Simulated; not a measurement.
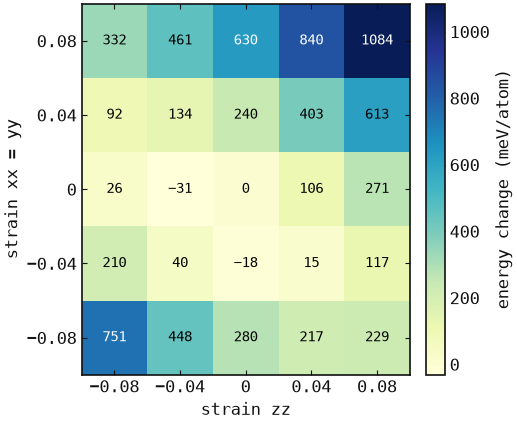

The figure shows the map of the energy change over strain zz and strain xx = yy.

Calculation: biaxial strain in the xy plane and strain along z of a crystal, fractional coordinates fixed, by plane-wave density functional theory with PAW datasets, free energies less that of the undisturbed cell, pressure positive in compression. Level: PBEsol, no spin polarisation.

### For which of these solids was it computed?
A. Ba, Im-3m (No. 229), 62.5 Å³/atom
B. Re, Fm-3m (No. 225), 15.4 Å³/atom
C. Tl, P6_3/mmc (No. 194), 28.6 Å³/atom

B, Re: energy change from −31 meV/atom to 1084 meV/atom. The others give: Ba, energy change from −7 meV/atom to 132 meV/atom; Tl, energy change from 0 meV/atom to 275 meV/atom.

For Ba, limits of the calculation: reference crystal is not relaxed.

For Re, limits of the calculation: reference crystal is not relaxed.

For Tl, limits of the calculation: reference crystal is not relaxed.

Cost: 74 of the runs behind this (PBEsol single point) took 2.9 to 16 s of wall time each (median 8.3 s), on one thread of Arm Neoverse V1 or Arm Neoverse V2. The hosts were shared, and the program was a development build.
